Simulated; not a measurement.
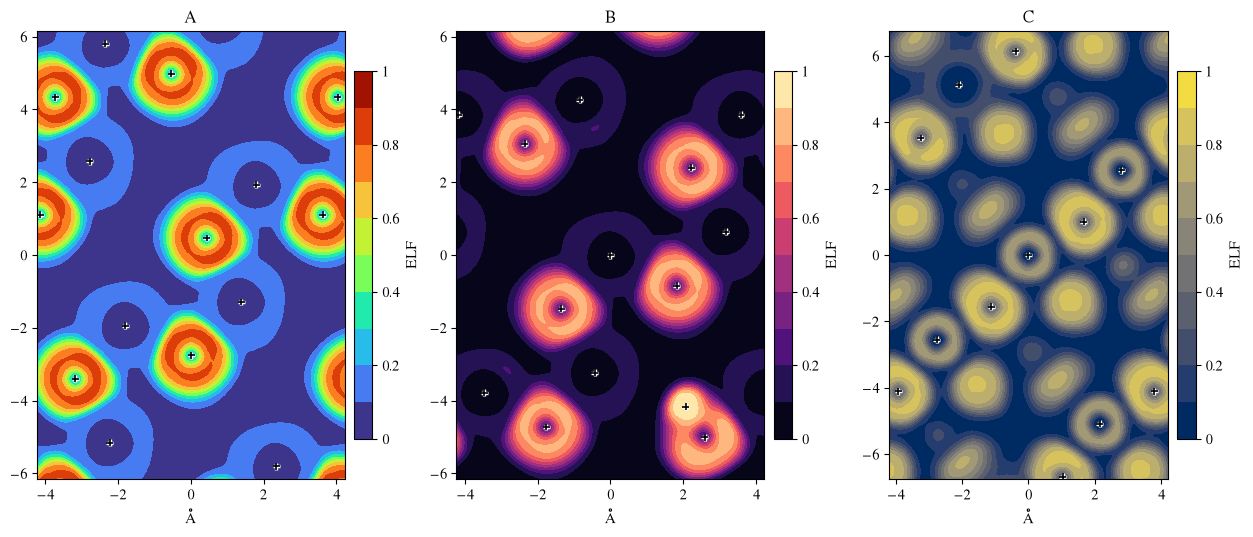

The ELF of 3 systems, each on a plane through atoms (crosses mark nuclei in the plane).

The calculation used DFT PBE, scalar-relativistic, plane waves, PAW.

System 1: ZnO, the (11̄0) plane of the calculation cell. Space group P6₃mc; a structure from a database of computed crystals, not necessarily the ambient phase.

```
CELL_PARAMETERS angstrom
0.00000 -5.68007 -5.29318
-4.91908 2.84003 -5.29318
4.91908 2.84003 -5.29318
ATOMIC_POSITIONS crystal
Zn 0.38869 0.05535 0.05535
Zn 0.05535 0.38869 0.05535
Zn 0.38869 0.72202 0.38869
Zn 0.38869 0.38869 0.72202
Zn 0.05535 0.05535 0.38869
Zn 0.72202 0.72202 0.05535
Zn 0.72202 0.38869 0.38869
Zn 0.05535 0.72202 0.72202
Zn 0.72202 0.05535 0.72202
Zn 0.44424 0.44424 0.11091
Zn 0.11091 0.77758 0.11091
Zn 0.44424 0.11091 0.44424
Zn 0.44424 0.77758 0.77758
Zn 0.11091 0.44424 0.44424
Zn 0.77758 0.11091 0.11091
Zn 0.77758 0.77758 0.44424
Zn 0.11091 0.11091 0.77758
Zn 0.77758 0.44424 0.77758
O 0.26232 0.92899 0.92899
O 0.92899 0.26232 0.92899
O 0.26232 0.59565 0.26232
O 0.26232 0.26232 0.59565
O 0.92899 0.92899 0.26232
O 0.59565 0.59565 0.92899
O 0.59565 0.26232 0.26232
O 0.92899 0.59565 0.59565
O 0.59565 0.92899 0.59565
O 0.31788 0.31788 0.98454
O 0.98454 0.65121 0.98454
O 0.31788 0.98454 0.31788
O 0.31788 0.65121 0.65121
O 0.98454 0.31788 0.31788
O 0.65121 0.98454 0.98454
O 0.65121 0.65121 0.31788
O 0.98454 0.98454 0.65121
O 0.65121 0.31788 0.65121
```

System 2: Zn₁₈HO₁₈ (cell charge +1, with a compensating background) (cell with a defect), the (11̄0) plane of the calculation cell. 

```xyz
37
Lattice="0.0000 -5.6801 -5.2932 -4.9191 2.8400 -5.2932 4.9191 2.8400 -5.2932" Properties=species:S:1:pos:R:3 pbc="T T T"
Zn    0.0048   -1.8769   -2.5721
Zn   -1.6229    0.9408   -2.5739
Zn   -1.6492    0.9544   -7.8858
Zn    1.6373    0.9433   -7.8925
Zn    1.6746    0.9657   -2.7675
Zn   -3.2899   -1.9010   -7.8699
Zn    0.0032   -1.9077   -7.8864
Zn   -0.0025    3.7614   -7.8895
Zn    3.2580   -1.8848   -7.8896
Zn   -1.6537   -0.9552   -5.2221
Zn   -3.2079    1.7156   -5.1211
Zn    1.6321   -0.9335   -5.2485
Zn    0.0005    1.9045  -10.5373
Zn    0.0067    1.8787   -5.2491
Zn   -0.1184   -3.6329   -5.1191
Zn   -1.4147   -0.8174  -10.4377
Zn    3.2740    1.8896   -5.2368
Zn    1.6511   -0.9546  -10.5380
O     0.0119    3.8007  -11.1546
O     3.3007   -1.8908  -11.1556
O    -1.6147    0.9240   -5.8928
O     1.6499    0.9524   -5.8828
O    -3.6084   -2.0831  -11.2864
O     1.6309    0.9401  -11.1648
O    -0.0056   -1.8596   -5.8934
O    -0.0111   -1.9082  -11.1806
O    -1.6574    0.9433  -11.1806
O     3.2824    1.8935   -8.5153
O     1.6478   -0.9578  -13.7678
O    -3.2798    1.8854   -8.5432
O    -0.0078    1.8807   -8.5350
O    -0.0065   -3.7852   -8.5436
O    -0.0042    1.9048  -13.7671
O    -1.6590   -0.9590   -8.5278
O    -1.6124   -0.9322  -13.8161
O     1.6267   -0.9497   -8.5358
H     0.4851    0.2861   -0.9619
```

System 3: Ti₉SbO₂₀ (cell with a defect), the (101) plane of the calculation cell. Spin-polarised.

### Which map belongs to which system?

Panel A is system 1, ZnO: the plane holds Zn and O. Zn–O (2.01 Å): the ELF peaks at about 0.85 in the valence shell of O, 0.6 Å from its nucleus, and is about 0.25 at the midpoint: no shared electron pair shows on this line. Panel B is system 2, Zn₁₈HO₁₈: the plane holds Zn, O and H. O–H (0.99 Å): the ELF climbs to about 1 towards the hydrogen, as it does in any bond to H (a covalent bond by its length). Panel C is system 3, Ti₉SbO₂₀: the plane holds Sb, Ti and O. Ti–O (1.92 Å): the ELF peaks at about 0.85 in the valence shell of O, 0.6 Å from its nucleus, and is about 0.20 at the midpoint: no localised pair shows between them.

Wall time of the runs: PBE single point (36 atoms), 9.2 s; PBE relaxation (2 runs, 30 to 37 atoms), 69 s to 3.9 min each. They ran on 8 threads of Arm Neoverse V1. Launch command: `dft run input.yaml --threads 8 --pin off --max-ram 16384MiB --backend cpu --events-out ev --progress --plain --runs-dir out`. The times give a sense of scale, and aren't a controlled comparison. The hosts were shared, so the times are rough. The program was a development build.
